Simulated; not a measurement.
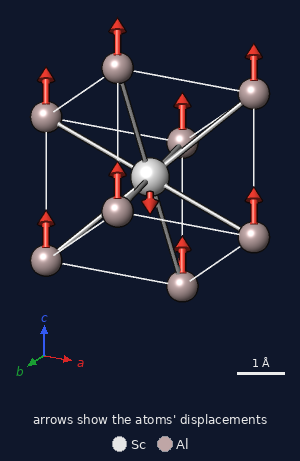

The lowest optical mode of solid ScAl, space group Pm-3m (No. 221), at the zone centre. The red arrows give the relative displacements of the atoms. A ball-and-stick model of the cell of the calculation, seen from a free direction.

Level of theory: DFT LDA, scalar-relativistic, plane waves, PAW.

Input file:
```yaml
crystal:
  lattice:
    - [3.3103785501, 0.0, 0.0]
    - [0.0, 3.3103785501, 0.0]
    - [0.0, 0.0, 3.3103785501]
  atoms:
    - { symbol: Sc, position: [0.5, 0.5, 0.5] }
    - { symbol: Al, position: [0.0, 0.0, 0.0] }
basis:
  ecutwfc: 420
kpoints:
  mp_grid: { grid: [12, 12, 12] }
hamiltonian:
  xc: lda
scf:
  occupations: { method: fermi_dirac, width: 0.15 }
output:
  eigenvalues: true
phonons:
  method: dfpt
  eigenvectors: true
```

Launched with:
```bash
dft run input.yaml --threads 1 --pin off --max-ram 3072MiB --backend cpu --events-out ev --progress --plain --runs-dir out
```

The frequencies depend somewhat on the k-mesh and the smearing.

Is this crystal at a minimum with respect to the drawn distortion?

Yes: this softest mode has a real frequency, and so have all others here. That speaks for this wave vector alone: the rest of the zone isn't judged here. This is the T₁u mode (triply degenerate; one member of the set is drawn) at 36.6 meV, the only optical level, infrared-active by symmetry. The Al sublattice moves against the Sc sublattice, along c; the kinetic energy is shared as Al 62 %, Sc 38 %. In this calculation the crystal has no gap, so free carriers would screen its infrared response.

Timing: a run of the LDA phonon calculation behind this took 16 s (wall time) on one thread of Intel Xeon at 2.7 GHz, with a peak memory of 0.58 GiB. The host was shared, and the program was a development build.
